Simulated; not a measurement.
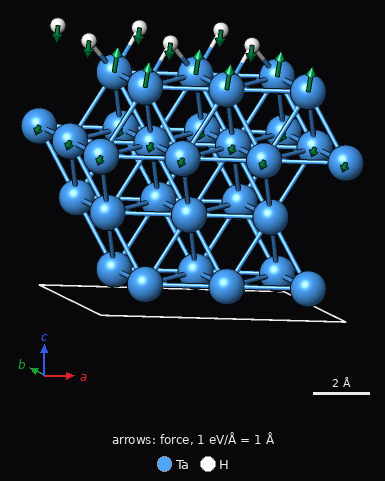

Starting geometry of a slab of composition Ta$_{4}$H (cut from the Fm-3m phase) with the computed forces as green arrows. A ball-and-stick model of the 3 × 2 repeat of the cell, outlined in the plane, without the vacuum, seen slightly off an axis.

Case: H put at a bridge Ta-Ta site. The slab is the (1 1 1) face of Ta with H on it. 2 atoms are held fixed.

Theory: DFT PBEsol, scalar-relativistic, plane waves, PAW.

Input
```yaml
crystal:
  lattice:
    - [2.952588334, 0.0, 0.0]
    - [-1.476294167, 2.5570165042, 0.0]
    - [0.0, 0.0, 26.2323348389]
  atoms:
    - { symbol: Ta, position: [0.6666666667, 0.3333333333, 0.3240275809] }
    - { symbol: Ta, position: [0.3333333333, 0.6666666667, 0.415928599] }
    - { symbol: Ta, position: [0.0, 0.0, 0.5077378576] }
    - { symbol: Ta, position: [0.6666666667, 0.3333333333, 0.5991526892] }
    - { symbol: H, position: [0.1666666667, -0.1666666667, 0.65175952] }
basis:
  ecutwfc: 420
kpoints:
  mp_grid: { grid: [12, 12, 1] }
hamiltonian:
  xc: pbesol
scf:
  occupations: { method: gaussian, width: 0.1 }
output:
  forces: true
  eigenvalues: true
  write_density: true
  write_potential: true
  elf: true
  volumetric_format: npy
relax:
  adjacent_minimum: "off"
  f_tol: 0.03
  max_steps: 70
  constraints: [{ sites: [0, 1] }]
efield:
  axis: 3
  dipole_correction: true
  ramp_width: 0.04
```

Command:
```bash
dft run input.yaml --threads 2 --pin off --max-ram 5120MiB --backend cpu --events-out ev --progress --plain --runs-dir out
```

Question: Is this structure relaxed? If not, where do the atoms go?

Answer: It isn't relaxed: the largest force vector, on Ta4, is 1.00 eV/Å. The final displacements have little in common with the starting forces (cosine between the two patterns 0.23). Over 10 accepted moves (11 points after the start) the energy falls by 0.530 eV per cell of the calculation. Largest force component: 0.98 eV/Å at the start, 0.0048 eV/Å at the end. The line search rejected the trial step at point 1 of the run, counted from 0. Ta4 moves most: 0.96 Å within the plane. Largest moves by element: Ta 0.96 Å, H 0.35 Å. The cell stays as it was. Near-neighbour distances that change, for instance: Ta4–H5 2.906 → 2.025 Å, Ta2–Ta3 2.951 → 2.685 Å, Ta3–Ta4 2.942 → 2.703 Å, Ta3–Ta4 (another image) 2.942 → 3.121 Å. New near contacts form, among them: Ta4–H5 (2.91 → 2.03 Å). Cost: 3.1 min on 2 threads of Arm Neoverse V1 (shared host), peak memory 0.54 GiB.

Limits of the set-up: the periodic images lie only 3.0 Å apart, so the values are limited by the cell's size.
